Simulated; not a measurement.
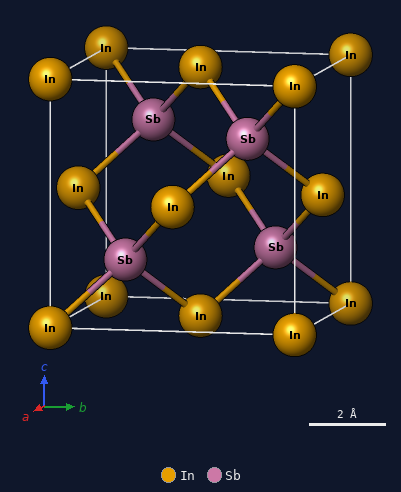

*The structure as given in the input (ball-and-stick view of the cell 4 times as large as that of the calculation, set on its symmetry axes, seen slightly off an axis).*

Near neighbours in the crystal (not all of them lie inside the picture): In has 4 Sb at 2.87 Å; Sb has 4 In at 2.87 Å.

Run report: InSb, band-structure calculation

- system: InSb (F-43m, 2 atoms in the cell)
- method: DFT r2SCAN, scalar-relativistic, plane waves, PAW, no spin polarisation

The structure comes from a database or a generator, so it may or may not be a known phase.

**What the program printed**
```
scf.n_extra_bands = 6 over 14 filled bands (N_el = 28.0): the run solves 20 bands
Engine: dft, x86_64-unknown-linux-gnu
Pseudopotentials: kind: paw
Pseudopotential: In, paw, valence charge 13, recommended cutoff 500 eV (meta_gga), In.paw
Pseudopotential: Sb, paw, valence charge 15, recommended cutoff 500 eV (meta_gga), Sb.paw
Functional definition: r2SCAN
  parameter k0 = 0.174
  parameter k1 = 0.065
  parameter a1 = 4.9479
  exchange = r2scan_x(k0 = k0, k1 = k1, a1 = a1)
  correlation = r2scan_c
Crystal: 2 atoms, lattice volume = 73.017 Å³
Basis set: ecut = 500 eV, 1837 PW (Γ), exchange–correlation on 144×144×144 points (64 copies of the dense FFT grid, shifted against one another)
Bands: 20, of which v1, the nominal top of the filled ones, is band 14 counted from 1 (13 counted from 0)
Symmetry: 24 space group operations
Space group: F-43m (ITA 216), of the structure as read, at distance tolerance 4.2e-5 Å
k-points: 104 of 2744 (time reversal used)
Non-local potential: In, projectors of the file, l = 0: 2, l = 1: 2, l = 2: 2, l = 3: 2
Non-local potential: Sb, projectors of the file, l = 0: 2, l = 1: 2, l = 2: 2, l = 3: 2
PAW form: soft (Blöchl's): semilocal exchange-correlation on the pseudo side does not see the compensation charge
PAW frozen core: In, regenerated for the run's functional (the file was generated under x = pbe(κ = 0.804, μ = 0.2195149727645171), c = pbe(β = 0.06672455060314922))
PAW frozen core: Sb, regenerated for the run's functional (the file was generated under x = pbe(κ = 0.804, μ = 0.2195149727645171), c = pbe(β = 0.06672455060314922))
PAW one-centre angular grid: In, 590 points (default); XC on 289 of its mesh's 2783 points in the sphere
PAW one-centre angular grid: Sb, 590 points (default); XC on 160 Gauss nodes
Initial density: superposition of atomic densities (neutral atoms: chi_scale 0, normalization atom), corrected by the library's trained network
Initial wavefunctions: pseudopotential atomic-orbital guess
Functional: x = r2scan, c = r2scan; τ floored in thin density (d = 2e-4 eV/Å³)
SCF iter   1: F=—  HF=-12111.425610 eV  |F-HF|=—  |Δ(HF+E_count)|=         —  Δρ=5.91e-3  dr2=1.51e-2  dr2_τ=5.39e-3  ethr=1.77e-3  ⟨swp⟩=6.5  Hψ=11794  notcnv=0  defer=2
preconditioner: auto → none  [insulator: Δε(μ)=0.642 eV  Ē_g=15.913 eV  σ=0.100 eV  W_gap=0.85  n_scr=14 (ndim 8)  ℏωp=18.4 eV  f_vac=0.130  D(μ)=0.02/eV (n_scr^D=0)  ε∞_Penn≈2.3]
SCF iter   2: F=—  HF=-12111.430035 eV  |F-HF|=—  |Δ(HF+E_count)|=   4.43e-3  Δρ=1.83e-3  dr2=1.73e-3  dr2_τ=6.62e-5  ethr=5.38e-5  ⟨swp⟩=2.0  Hψ=4291  notcnv=0  defer=173
SCF iter   3: F=—  HF=-12111.430405 eV  |F-HF|=—  |Δ(HF+E_count)|=   3.70e-4  Δρ=8.34e-4  dr2=2.72e-4  dr2_τ=7.00e-6  ethr=6.18e-6  ⟨swp⟩=2.6  Hψ=2661  notcnv=0  defer=173
SCF iter   4: F=—  HF=-12111.430455 eV  |F-HF|=—  |Δ(HF+E_count)|=   5.03e-5  Δρ=1.20e-4  dr2=6.63e-6  dr2_τ=1.40e-7  ethr=9.70e-7  ⟨swp⟩=2.4  Hψ=2931  notcnv=0  defer=173
SCF iter   5: F=—  HF=-12111.430456 eV  |F-HF|=—  |Δ(HF+E_count)|=   1.24e-6  Δρ=2.16e-5  dr2=2.67e-7  dr2_τ=9.10e-9  ethr=2.37e-8  ⟨swp⟩=2.1  Hψ=3332  notcnv=0  defer=173
SCF iter   6: F=-12111.430457 eV  HF=-12111.430457 eV  |F-HF|=5.22e-9  |Δ(HF+E_count)|=   8.09e-8  Δρ=4.81e-6  dr2=9.54e-9  dr2_τ=4.73e-10  ethr=3.57e-10  ⟨swp⟩=14.3  Hψ=16703  notcnv=0
SCF 1 converged in 6 iterations: F = -12111.430457 eV  dr2 = 9.54e-9
  greatest PAW one-centre occupation: 0.993 electrons in one spin orbital (limit 2), on the Sb atom at site 1 (counted from 0), in its partial waves of l = 2
```

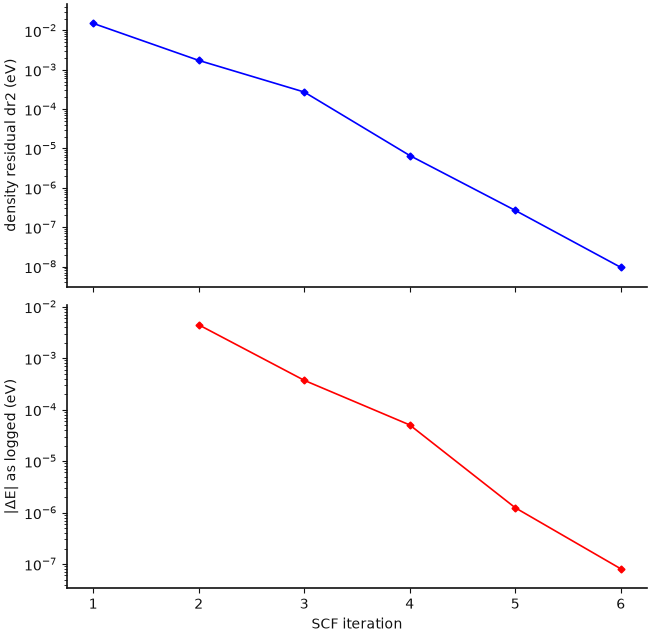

*Convergence of the self-consistent field: density residual dr2 and size of the energy change against the SCF iteration.*

The residual falls at every step.

```
NSCF: frozen V_eff on 86 k-points
NSCF: frozen V_eff on 165 k-points
SCF converged after 6 iterations
Free energy (F): -12111.430457 eV
Harris-Foulkes:  -12111.430457 eV  (|F-HF|=5.22e-9)
Internal energy: -12111.430351 eV  (E = F + TS)
E sigma→0 (E₀):  -12111.430404 eV
Entropy (-TS):   -0.000106 eV (-0.053 meV/atom)
Fermi energy:    6.384899 eV
--- Per-component energies (eV) ---
  E_band       = -299.956628
  E_kinetic    = 447.939367
  E_local      = -3291.802538  (includes V_loc(G=0)·N_el)
  E_nonlocal   = 731.246487
  E_hartree    = 1414.060201
  E_xc         = -327.154450
  E_vxc        = -207.991176  (∫ρ·V_xc dr)
  E_paw        = -8787.533991  (= ΣΔE_a)
  E_vpaw       = -821.826548  (= ΣTr[D̂ρ^β])
  E_aug_tail   = 0.000007  (compensation charges beyond the density's cutoff)
  E_vtau       = 14.354173  (kinetic-family band-sum trace: ∫τ·v_τ [+ j·A + Jᵃ·Aᵃ] dr)
  E_ewald      = -2299.657016
  E_core_change = 1.471583  (= ΣΔE_core)
  E_smearing   = -0.000106  (= −TS)
  E_closure    = 0.000000  (closes the sum)
  Σ components = -12111.430457   (vs F -12111.430457, Δ=0.00e0)
--- Forces (eV/Å), atoms counted from 1 ---
  atom   1  In     0.00000000    -0.00000000     0.00000000
  atom   2  Sb    -0.00000000     0.00000000     0.00000000
  max |Σ_I F_I| component: 9.25e-17 eV/Å
--- Stress (GPa, compression-positive) ---
       -1.430496      -0.000000       0.000000
       -0.000000      -1.430496       0.000000
       -0.000000       0.000000      -1.430496
  P = ⅓ Tr σ = -1.4305 GPa (-14.305 kbar)
--- Band table (eV; the first three rows and the last of 104) ---
  k-point 0: bands = ["-22.8587", "-22.8587", "-22.8587", "-22.8423", "-22.8423", "-8.6863", "-8.6863", "-8.6863", "-8.6114", "-8.6114", "-4.3575", "6.1203", "6.3099", "6.3099", "6.3099", "9.5452", "9.5452", "9.5452", "12.4152", "14.9827"]
  k-point 1: bands = ["-22.8587", "-22.8587", "-22.8587", "-22.8423", "-22.8423", "-8.6882", "-8.6853", "-8.6853", "-8.6115", "-8.6115", "-4.3130", "5.2497", "6.2428", "6.2428", "6.9807", "9.6248", "9.6428", "9.6428", "12.6893", "14.5722"]
  k-point 2: bands = ["-22.8587", "-22.8586", "-22.8586", "-22.8422", "-22.8422", "-8.6934", "-8.6827", "-8.6827", "-8.6117", "-8.6117", "-4.1825", "4.2365", "6.0735", "6.0735", "7.3511", "9.8845", "9.8845", "10.0111", "13.3166", "14.1440"]
  k-point 103: bands = ["-22.8588", "-22.8581", "-22.8569", "-22.8423", "-22.8413", "-8.7425", "-8.6593", "-8.6509", "-8.6193", "-8.6097", "-2.5038", "0.6563", "3.6659", "3.8019", "9.6984", "10.0579", "11.3408", "11.8120", "15.5142", "16.4086"]
--- Löwdin populations: 2 sites ---
  site symbol       q [e]
     0     In     12.9882
     1     Sb     14.9704
  spilling = 0.001480 (of n_electrons = 28.000000)
--- Bader charges: 2 sites ---
  site symbol  charge [e]  shift [e]
     0     In      0.5335     0.0002
     1     Sb     -0.5335     0.0002
  estimated error of the sums over rays = 3.6e-4 e
```

**File bader_charges.tsv**
```
# site	symbol	x_ang	y_ang	z_ang	partial_charge_e	electrons	volume_ang3	relative_density_drop	shared_charge_e	partial_wave_shift_e
# quadrature_error_electrons = 3.6e-4
0	In	0.0000	0.0000	0.0000	0.53354	48.46646	29.01	-	0.53354	0.00016
1	Sb	1.6587	1.6587	1.6587	-0.53354	51.53354	44.01	-	-0.53354	0.00016
```

**File populations.tsv**
```
# site	symbol	l	j	q
# orbitals = lowdin
# n_electrons = 28.000000
# spilling = 0.001480
0	In	0_5S	-	1.174981
0	In	1_5P	-	1.825343
0	In	2_4D	-	9.987868
1	Sb	0_5S	-	1.489990
1	Sb	1_5P	-	3.486478
1	Sb	2_4D	-	9.993894
```

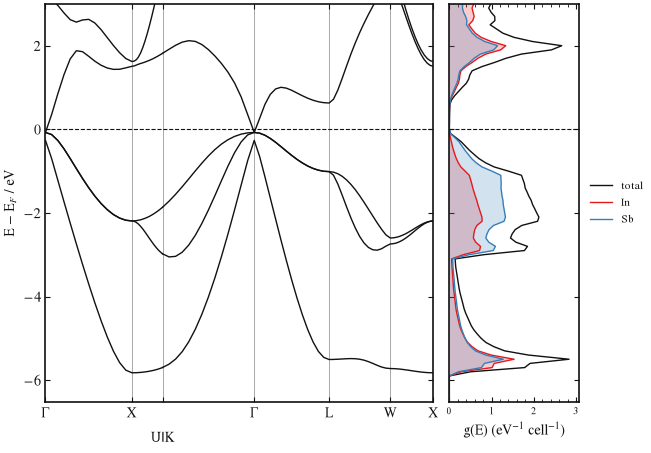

*Band structure along Γ–X–U|K–Γ–L–W–X and density of states (projected on Löwdin-orthogonalised atomic shells), with energies from the Fermi level.*

Few states lie at the Fermi level: a semimetal, or a gap closed by the functional.

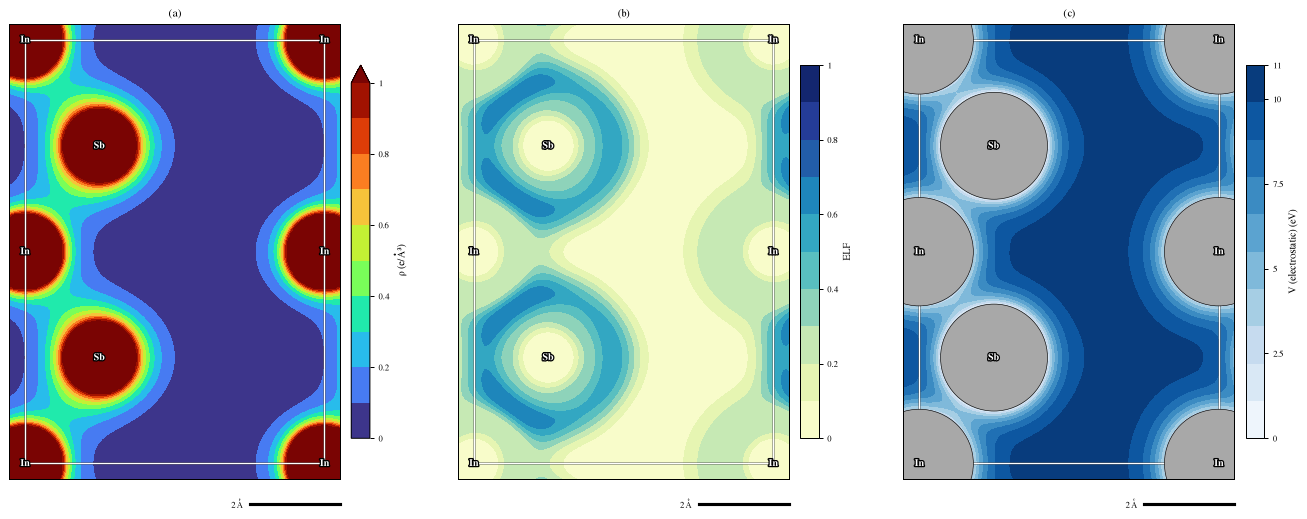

*(a) valence pseudo-density; (b) ELF; (c) electrostatic potential energy of an electron on the (011) plane of the conventional cell. Grey discs, where drawn, cover atomic cores.*

The section cuts through In and Sb sites. In–Sb (2.87 Å): ρ is about 0.34 e/Å³ halfway; the ELF peaks at about 0.70 between the atoms. Away from the nuclei the density in this plane falls to 0.008 e/Å³ at its lowest. Outside the cores the potential energy rises away from the atoms and is highest about 2.9 Å from the nearest atoms; outside the discs it spans about 10 eV, and its zero is arbitrary. The plotted fields are those of the smooth pseudo-waves, so they aren't physical inside the PAW spheres.

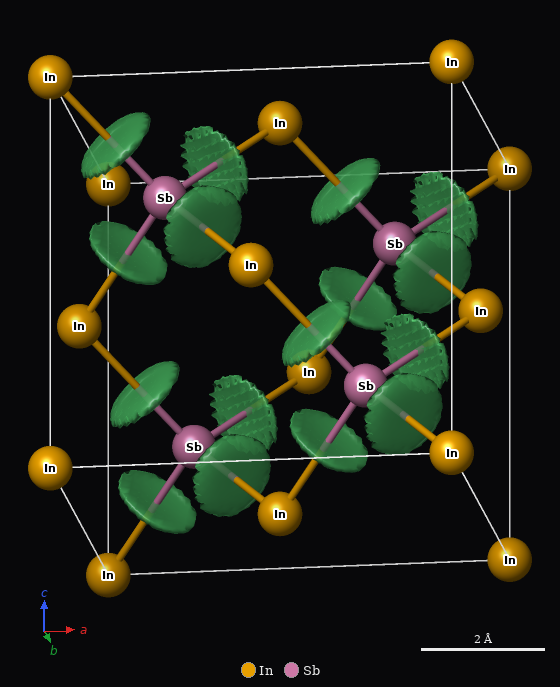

*Isosurface of the electron localisation function at 0.65 (green), seen at an oblique angle. Core shells and regions of very low density are left out. Sticks mark near contacts. The outline is the cell set on symmetry axes.*

The ELF exceeds this value in 16 regions between bonded In–Sb atoms (shared pairs), counted in one cell of 8 atoms.  Values along some short contacts: In–Sb (2.87 Å): the ELF peaks at about 0.70 between the atoms.

The run was set up as follows.

**Input**
```yaml
crystal:
  lattice:
    - [0.0, 3.3174071563, 3.3174071563]
    - [3.3174071563, 0.0, 3.3174071563]
    - [3.3174071563, 3.3174071563, 0.0]
  atoms:
    - { symbol: In, position: [0.0, 0.0, 0.0] }
    - { symbol: Sb, position: [0.25, 0.25, 0.25] }
basis:
  ecutwfc: 500
kpoints:
  mp_grid: { grid: [14, 14, 14] }
  band_path:
    path:
      - [[0.0, 0.0, 0.0], [-0.5, -0.5, 0.0], [-0.375, -0.375, 0.25]]
      - [[-0.375, 0.0, 0.375], [0.0, 0.0, 0.0], [0.0, 0.0, 0.5], [-0.5, -0.25, 0.25], [-0.5, -0.5, 0.0]]
    npoints: 14
hamiltonian:
  xc: r2scan
scf:
  occupations: { method: gaussian, width: 0.1 }
  n_extra_bands: 6
output:
  forces: true
  stress: true
  eigenvalues: true
  populations: true
  dos: { projected: true, de: 0.02, nscf_kmesh: { grid: [17, 17, 17] } }
  bader: true
  write_density: true
  write_potential: true
  elf: true
  volumetric_format: npy
```

Command:
```bash
dft run input.yaml --threads 1 --pin off --max-ram 2560MiB --backend cpu --events-out ev --progress --plain --runs-dir out
```

**Results in brief**

```tsv
quantity	value
outcome	converged
space group (tolerance 0.01 Å)	F-43m (216)
electrons treated	28
free energy	−12111.4305 eV
Fermi energy	6.385 eV
gap on the k-point mesh	none (metallic)
pressure	−1.43 GPa
largest force (length of the vector)	under 0.001 eV/Å
hardware	1 thread of Intel Xeon (Granite Rapids), 32 GiB of memory available, shared host
wall time	45 s
peak memory	0.7 GiB
```
